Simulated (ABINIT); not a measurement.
**TiAl: geometry relaxation (part 1 of 3)**

The run: geometry relaxation of TiAl (P4/mmm, 2 atoms in the cell). Method and program: Kohn-Sham DFT of a periodic cell, PBE, JTH PAW PBE v2.0, no spin polarisation (ABINIT 10.8.3).

The structure derives from an entry of the Crystallography Open Database.

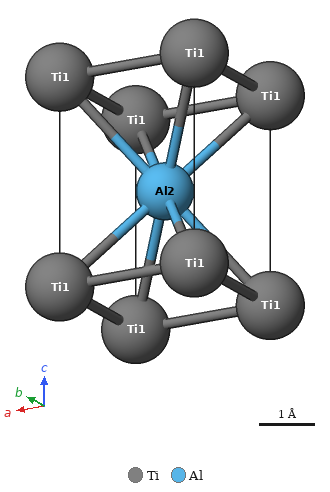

**Figure 1.** The starting structure (ball-and-stick view of the cell of the calculation, seen at an oblique angle; atoms are numbered from 1 in the order of the input). An atom can appear more than once, as a periodic image. Near neighbours in the periodic cell (some may lie outside the picture): Ti has 8 Al at 2.85 Å and 4 Ti at 2.84 Å; Al has 4 Al at 2.84 Å and 8 Ti at 2.85 Å.

### Summary

- outcome: converged
- space group (tolerance 0.01 Å): P4/mmm (123)
- electrons treated: 15
- free energy: −1654.0433 eV
- Fermi energy: 8.369 eV
- gap on the k-point mesh: none (metallic)
- pressure: 0.10 GPa
- final volume: 32.51 Å³
- largest force (length of the vector) at the end: under 0.001 eV/Å
- final cell: a = 2.823 Å, b = 2.823 Å, c = 4.081 Å, α = 90.00°, β = 90.00°, γ = 90.00°
- hardware: 1 thread of Arm Neoverse V1, 24 GiB of memory available, shared host

### The input
```
pp_dirpath "./"
pseudos "Ti.GGA_PBE-JTH.xml, Al.GGA_PBE-JTH.xml"

acell 3*1.0
rprim
     5.3617199334     0.0000000000     0.0000000000
     0.0000000000     5.3617199334     0.0000000000
     0.0000000000     0.0000000000     7.6705873125
ntypat 2
znucl 22 13
natom 2
typat 1 2
xred
     0.0000000000     0.0000000000     0.0000000000
     0.5000000000     0.5000000000     0.5000000000
chkprim 0
chksymtnons 0
tolsym 1.0e-6

ecut 15.0
pawecutdg 30.0
pawxcdev 0

kptopt 1
ngkpt 9 9 7
nshiftk 1
shiftk 0.0 0.0 0.0

ixc 11

nband 12
occopt 3
tsmear 0.00183747

nstep 100
tolvrs 1.0e-9

iomode 3
prtwf 0
prtden 0
prteig 0
prtebands 0
enunit 1

ionmov 2
ntime 60
tolmxf 0.0005
optcell 2
dilatmx 1.08
ecutsm 0.5
```

Run as:
```bash
abinit run.abi > log 2>&1
```

### Log
```
.Version 10.8.3 of ABINIT
 Symmetries : space group P4/m m m (#123); Bravais tP (primitive tetrag.)
================================================================================
 Values of the parameters that define the memory need of the present run
     intxc =       0    ionmov =       2      iscf =      17    lmnmax =      18
     lnmax =       6     mgfft =      30  mpssoang =       3    mqgrid =    3001
     natom =       2  nloc_mem =       2    nspden =       1   nspinor =       1
    nsppol =       1      nsym =      16    n1xccc =       1    ntypat =       2
    occopt =       3   xclevel =       2
       mpw =         782          nfft =       17280          nkpt =          60
 PAW method is used; the additional fine FFT grid is defined by:
   mgfftf=        45    nfftf =     40500
================================================================================
================================================================================

--------------------------------------------------------------------------------
------------- Echo of variables that govern the present computation ------------
--------------------------------------------------------------------------------
 -outvars: echo values of preprocessed input variables --------
            acell      1.0000000000E+00  1.0000000000E+00  1.0000000000E+00 Bohr
              amu      4.78800000E+01  2.69815390E+01
          chkprim           0
      chksymtnons           0
          dilatmx      1.08000000E+00
             ecut      1.50000000E+01 Hartree
           ecutsm      5.00000000E-01 Hartree
           enunit           1
           ionmov           2
                       outvar_i_n : Printing only first  50 k-points.
              ixc          11
                       outvar_i_n : Printing only first  50 k-points.
         kptrlatt        9    0    0      0    9    0      0    0    7
          kptrlen      4.82554794E+01
            natom           2
            nband          12
            ngfft          24      24      30
          ngfftdg          30      30      45
             nkpt          60
            nstep         100
             nsym          16
            ntime          60
           ntypat           2
                       prtocc : prtvol=0, do not print more k-points.
           occopt           3
          optcell           2
        pawecutdg      3.00000000E+01 Hartree
         pawxcdev           0
           prtden           0
        prtebands           0
           prteig           0
            prtwf           0
            rprim      5.3617199334E+00  0.0000000000E+00  0.0000000000E+00
                       0.0000000000E+00  5.3617199334E+00  0.0000000000E+00
                       0.0000000000E+00  0.0000000000E+00  7.6705873125E+00
          spgroup         123
           tolmxf      5.00000000E-04
           tolsym      1.00000000E-06
           tolvrs      1.00000000E-09
           tsmear      1.83747000E-03 Hartree
            typat      1  2
           useylm           1
                       outvars : Printing only first  50 k-points.
           xangst      0.0000000000E+00  0.0000000000E+00  0.0000000000E+00
                       1.4186499990E+00  1.4186499990E+00  2.0295499986E+00
            xcart      0.0000000000E+00  0.0000000000E+00  0.0000000000E+00
                       2.6808599667E+00  2.6808599667E+00  3.8352936563E+00
             xred      0.0000000000E+00  0.0000000000E+00  0.0000000000E+00
                       5.0000000000E-01  5.0000000000E-01  5.0000000000E-01
            znucl       22.00000   13.00000

================================================================================

 chkinp: Checking input parameters for consistency.

================================================================================
== DATASET  1 ==================================================================

--- !DatasetInfo
iteration_state: {dtset: 1, }
dimensions: {natom: 2, nkpt: 60, mband: 12, nsppol: 1, nspinor: 1, nspden: 1, mpw: 782, }
cutoff_energies: {ecut:  15.0, pawecutdg:  30.0, }
electrons: {nelect:   1.50000000E+01, charge:   0.00000000E+00, occopt:   3.00000000E+00, tsmear:   1.83747000E-03, }
meta: {optdriver: 0, ionmov: 2, optcell: 2, iscf: 17, paral_kgb: 0, }
...

 Exchange-correlation functional for the present dataset will be:
  GGA: Perdew-Burke-Ernzerhof functional - ixc=11
  J.P.Perdew, K.Burke, M.Ernzerhof, PRL 77, 3865 (1996)

 Real(R)+Recip(G) space primitive vectors, cartesian coordinates (Bohr,Bohr^-1):
 R(1)=  5.3617199  0.0000000  0.0000000  G(1)=  0.1865073  0.0000000  0.0000000
 R(2)=  0.0000000  5.3617199  0.0000000  G(2)=  0.0000000  0.1865073  0.0000000
 R(3)=  0.0000000  0.0000000  7.6705873  G(3)=  0.0000000  0.0000000  0.1303681
 Unit cell volume ucvol=  2.2051436E+02 bohr^3
 Angles (23,13,12)=  9.00000000E+01  9.00000000E+01  9.00000000E+01 degrees

 Coarse grid specifications (used for wave-functions):

 getcut: wavevector=  0.0000  0.0000  0.0000  ngfft=  24  24  30
         ecut(hartree)=     17.496   => boxcut(ratio)=   2.07710

 Fine grid specifications (used for densities):

 getcut: wavevector=  0.0000  0.0000  0.0000  ngfft=  30  30  45
         ecut(hartree)=     34.992   => boxcut(ratio)=   2.10120

--- Pseudopotential description ------------------------------------------------
- pspini: atom type   1  psp file is ./Ti.GGA_PBE-JTH.xml
 Pseudopotential format is: paw10
 basis_size (lnmax)=  6 (lmn_size= 18), orbitals=   0   0   1   1   2   2
 Spheres core radius: rc_sph= 2.30802695
 Shapefunction is BESSEL type: shapef(r,l)=aa(1,l)*jl(q(1,l)*r)+aa(2,l)*jl(q(2,l)*r)
 Radius for shape functions =  2.01037111
 Compensation charge density is not taken into account in XC energy/potential

- pspini: atom type   2  psp file is ./Al.GGA_PBE-JTH.xml
 Pseudopotential format is: paw10
 basis_size (lnmax)=  4 (lmn_size=  8), orbitals=   0   0   1   1
 Spheres core radius: rc_sph= 1.90363307
 Shapefunction is SIN type: shapef(r)=[sin(pi*r/rshp)/(pi*r/rshp)]**2
 Radius for shape functions =  1.60786206
 Compensation charge density is not taken into account in XC energy/potential

   3.27651119E+02                                ecore*ucvol(ha*bohr**3)
--------------------------------------------------------------------------------

================================================================================

=== [ionmov= 2] Broyden-Fletcher-Goldfarb-Shanno method (forces)
================================================================================

--- Iteration: ( 1/60) Internal Cycle: (1/1)
--------------------------------------------------------------------------------

---SELF-CONSISTENT-FIELD CONVERGENCE--------------------------------------------

--- !BeginCycle
iteration_state: {dtset: 1, itime: 1, icycle: 1, }
solver: {iscf: 17, nstep: 100, nline: 4, wfoptalg: 10, }
tolerances: {tolvrs: 1.00E-09, }
...

     iter   Etot(hartree)      deltaE(h)  residm     nres2
 ETOT  1  -59.829189717096    -5.983E+01 4.779E+00 7.121E+00
 ETOT  2  -60.790460195064    -9.613E-01 1.752E-01 1.035E+00
 ETOT  3  -60.785829049784     4.631E-03 1.065E-01 2.754E-01
 ETOT  4  -60.785071684384     7.574E-04 3.119E-02 4.493E-02
 ETOT  5  -60.784940463958     1.312E-04 4.659E-03 2.381E-03
 ETOT  6  -60.784938386078     2.078E-06 1.225E-03 1.483E-04
 ETOT  7  -60.784937968362     4.177E-07 2.902E-03 2.851E-05
 ETOT  8  -60.784937916017     5.234E-08 3.318E-04 1.253E-06
 ETOT  9  -60.784937911414     4.602E-09 1.129E-03 1.587E-07
 ETOT 10  -60.784937910865     5.494E-10 7.700E-05 3.344E-09
 ETOT 11  -60.784937910860     4.611E-12 2.540E-04 2.722E-10

 At SCF step   11       nres2   =  2.72E-10 < tolvrs=  1.00E-09 =>converged.

 Cartesian components of stress tensor (hartree/bohr^3)
  sigma(1 1)=  2.75742530E-05  sigma(3 2)=  0.00000000E+00
  sigma(2 2)=  2.75742530E-05  sigma(3 1)=  0.00000000E+00
  sigma(3 3)= -3.94769718E-06  sigma(2 1)=  0.00000000E+00

--- !ResultsGS
iteration_state: {dtset: 1, itime: 1, icycle: 1, }
comment   : Summary of ground state results
lattice_vectors:
- [  5.3617199,   0.0000000,   0.0000000, ]
- [  0.0000000,   5.3617199,   0.0000000, ]
- [  0.0000000,   0.0000000,   7.6705873, ]
lattice_lengths: [   5.36172,    5.36172,    7.67059, ]
lattice_angles: [ 90.000,  90.000,  90.000, ] # degrees, (23, 13, 12)
lattice_volume:   2.2051436E+02
convergence: {deltae:  4.611E-12, res2:  2.722E-10, residm:  2.540E-04, diffor: null, }
etotal    :  -6.07849379E+01
entropy   :   0.00000000E+00
fermie    :   3.05701250E-01
cartesian_stress_tensor: # hartree/bohr^3
- [  2.75742530E-05,   0.00000000E+00,   0.00000000E+00, ]
- [  0.00000000E+00,   2.75742530E-05,   0.00000000E+00, ]
- [  0.00000000E+00,   0.00000000E+00,  -3.94769718E-06, ]
pressure_GPa:  -5.0213E-01
xred      :
- [  0.0000E+00,   0.0000E+00,   0.0000E+00, Ti]
- [  5.0000E-01,   5.0000E-01,   5.0000E-01, Al]
cartesian_forces: # hartree/bohr
- [ -0.00000000E+00,  -0.00000000E+00,  -0.00000000E+00, ]
- [ -0.00000000E+00,  -0.00000000E+00,  -0.00000000E+00, ]
force_length_stats: {min:   0.00000000E+00, max:   0.00000000E+00, mean:   0.00000000E+00, }
...

 Integrated electronic density in atomic spheres:
 ------------------------------------------------
 Atom  Sphere_radius  Integrated_density
    1        2.30803         10.17690574
    2        1.90363          0.78479771

---OUTPUT-----------------------------------------------------------------------

 Cartesian coordinates (xcart) [bohr]
  0.00000000000000E+00  0.00000000000000E+00  0.00000000000000E+00
  2.68085996670000E+00  2.68085996670000E+00  3.83529365625000E+00
 Reduced coordinates (xred)
  0.00000000000000E+00  0.00000000000000E+00  0.00000000000000E+00
  5.00000000000000E-01  5.00000000000000E-01  5.00000000000000E-01
 Cartesian forces (fcart) [Ha/bohr]; max,rms= 0.00000E+00 0.00000E+00 (free atoms)
 -0.00000000000000E+00 -0.00000000000000E+00 -0.00000000000000E+00
 -0.00000000000000E+00 -0.00000000000000E+00 -0.00000000000000E+00
 Gradient of E wrt nuclear positions in reduced coordinates (gred)
  0.00000000000000E+00  0.00000000000000E+00  0.00000000000000E+00
  0.00000000000000E+00  0.00000000000000E+00  0.00000000000000E+00
 Scale of Primitive Cell (acell) [bohr]
  1.00000000000000E+00  1.00000000000000E+00  1.00000000000000E+00
 Real space primitive translations (rprimd) [bohr]
  5.36171993340000E+00  0.00000000000000E+00  0.00000000000000E+00
  0.00000000000000E+00  5.36171993340000E+00  0.00000000000000E+00
  0.00000000000000E+00  0.00000000000000E+00  7.67058731250000E+00
 Unitary Cell Volume (ucvol) [Bohr^3]=  2.20514355824780E+02
 Angles (23,13,12)= [degrees]
  9.00000000000000E+01  9.00000000000000E+01  9.00000000000000E+01
 Lengths [Bohr]
  5.36171993340000E+00  5.36171993340000E+00  7.67058731250000E+00
 Stress tensor in cartesian coordinates (strten) [Ha/bohr^3]
  2.75742530083606E-05  0.00000000000000E+00  0.00000000000000E+00
  0.00000000000000E+00  2.75742530083580E-05  0.00000000000000E+00
  0.00000000000000E+00  0.00000000000000E+00 -3.94769717522014E-06
 Total energy (etotal) [Ha]= -6.07849379108603E+01

--- Iteration: ( 2/60) Internal Cycle: (1/1)
--------------------------------------------------------------------------------

---SELF-CONSISTENT-FIELD CONVERGENCE--------------------------------------------

--- !BeginCycle
iteration_state: {dtset: 1, itime: 2, icycle: 1, }
solver: {iscf: 17, nstep: 100, nline: 4, wfoptalg: 10, }
tolerances: {tolvrs: 1.00E-09, }
...

     iter   Etot(hartree)      deltaE(h)  residm     nres2
 ETOT  1  -60.785043028066    -6.079E+01 1.318E-01 1.962E-02
 ETOT  2  -60.785031912158     1.112E-05 1.370E-03 2.105E-02
 ETOT  3  -60.784944694637     8.722E-05 5.158E-05 1.960E-04
 ETOT  4  -60.784947037279    -2.343E-06 1.451E-05 1.481E-05
 ETOT  5  -60.784947007512     2.977E-08 1.677E-06 9.613E-07
 ETOT  6  -60.784947004295     3.217E-09 1.675E-06 2.267E-08
 ETOT  7  -60.784947004229     6.638E-11 4.333E-06 1.033E-09
 ETOT  8  -60.784947004221     7.184E-12 7.500E-07 4.277E-11

 At SCF step    8       nres2   =  4.28E-11 < tolvrs=  1.00E-09 =>converged.

 Cartesian components of stress tensor (hartree/bohr^3)
  sigma(1 1)=  2.06974407E-05  sigma(3 2)=  0.00000000E+00
  sigma(2 2)=  2.06974407E-05  sigma(3 1)=  0.00000000E+00
  sigma(3 3)= -8.06110289E-06  sigma(2 1)=  0.00000000E+00

--- !ResultsGS
iteration_state: {dtset: 1, itime: 2, icycle: 1, }
comment   : Summary of ground state results
lattice_vectors:
- [  5.3572846,   0.0000000,   0.0000000, ]
- [  0.0000000,   5.3572846,   0.0000000, ]
- [  0.0000000,   0.0000000,   7.6714957, ]
lattice_lengths: [   5.35728,    5.35728,    7.67150, ]
lattice_angles: [ 90.000,  90.000,  90.000, ] # degrees, (23, 13, 12)
lattice_volume:   2.2017575E+02
convergence: {deltae:  7.184E-12, res2:  4.277E-11, residm:  7.500E-07, diffor: null, }
etotal    :  -6.07849470E+01
entropy   :   0.00000000E+00
fermie    :   3.06273028E-01
cartesian_stress_tensor: # hartree/bohr^3
- [  2.06974407E-05,   0.00000000E+00,   0.00000000E+00, ]
- [  0.00000000E+00,   2.06974407E-05,   0.00000000E+00, ]
- [  0.00000000E+00,   0.00000000E+00,  -8.06110289E-06, ]
pressure_GPa:  -3.2690E-01
xred      :
- [  0.0000E+00,   0.0000E+00,   0.0000E+00, Ti]
- [  5.0000E-01,   5.0000E-01,   5.0000E-01, Al]
cartesian_forces: # hartree/bohr
- [ -0.00000000E+00,  -0.00000000E+00,  -0.00000000E+00, ]
- [ -0.00000000E+00,  -0.00000000E+00,  -0.00000000E+00, ]
force_length_stats: {min:   0.00000000E+00, max:   0.00000000E+00, mean:   0.00000000E+00, }
...

 Integrated electronic density in atomic spheres:
 ------------------------------------------------
 Atom  Sphere_radius  Integrated_density
    1        2.30803         10.17604301
    2        1.90363          0.78412575

---OUTPUT-----------------------------------------------------------------------

 Cartesian coordinates (xcart) [bohr]
  0.00000000000000E+00  0.00000000000000E+00  0.00000000000000E+00
  2.67864228536995E+00  2.67864228536995E+00  3.83574787358799E+00
 Reduced coordinates (xred)
  0.00000000000000E+00  0.00000000000000E+00  0.00000000000000E+00
  5.00000000000000E-01  5.00000000000000E-01  5.00000000000000E-01
 Cartesian forces (fcart) [Ha/bohr]; max,rms= 0.00000E+00 0.00000E+00 (free atoms)
 -0.00000000000000E+00 -0.00000000000000E+00 -0.00000000000000E+00
 -0.00000000000000E+00 -0.00000000000000E+00 -0.00000000000000E+00
 Gradient of E wrt nuclear positions in reduced coordinates (gred)
  0.00000000000000E+00  0.00000000000000E+00  0.00000000000000E+00
  0.00000000000000E+00  0.00000000000000E+00  0.00000000000000E+00
 Scale of Primitive Cell (acell) [bohr]
  5.35728457073989E+00  5.35728457073989E+00  7.67149574717597E+00
 Real space primitive translations (rprimd) [bohr]
  5.35728457073989E+00  0.00000000000000E+00  0.00000000000000E+00
  0.00000000000000E+00  5.35728457073989E+00  0.00000000000000E+00
  0.00000000000000E+00  0.00000000000000E+00  7.67149574717597E+00
 Unitary Cell Volume (ucvol) [Bohr^3]=  2.20175748133169E+02
 Angles (23,13,12)= [degrees]
  9.00000000000000E+01  9.00000000000000E+01  9.00000000000000E+01
 Lengths [Bohr]
  5.35728457073989E+00  5.35728457073989E+00  7.67149574717597E+00
 Stress tensor in cartesian coordinates (strten) [Ha/bohr^3]
  2.06974407050160E-05  0.00000000000000E+00  0.00000000000000E+00
  0.00000000000000E+00  2.06974407050203E-05  0.00000000000000E+00
  0.00000000000000E+00  0.00000000000000E+00 -8.06110289487769E-06
 Total energy (etotal) [Ha]= -6.07849470042213E+01

 Difference of energy with previous step (new-old):
           Absolute (Ha)=-9.09336E-06
           Relative     =-1.49599E-07

--- Iteration: ( 3/60) Internal Cycle: (1/1)
--------------------------------------------------------------------------------

---SELF-CONSISTENT-FIELD CONVERGENCE--------------------------------------------

--- !BeginCycle
iteration_state: {dtset: 1, itime: 3, icycle: 1, }
solver: {iscf: 17, nstep: 100, nline: 4, wfoptalg: 10, }
tolerances: {tolvrs: 1.00E-09, }
...
```
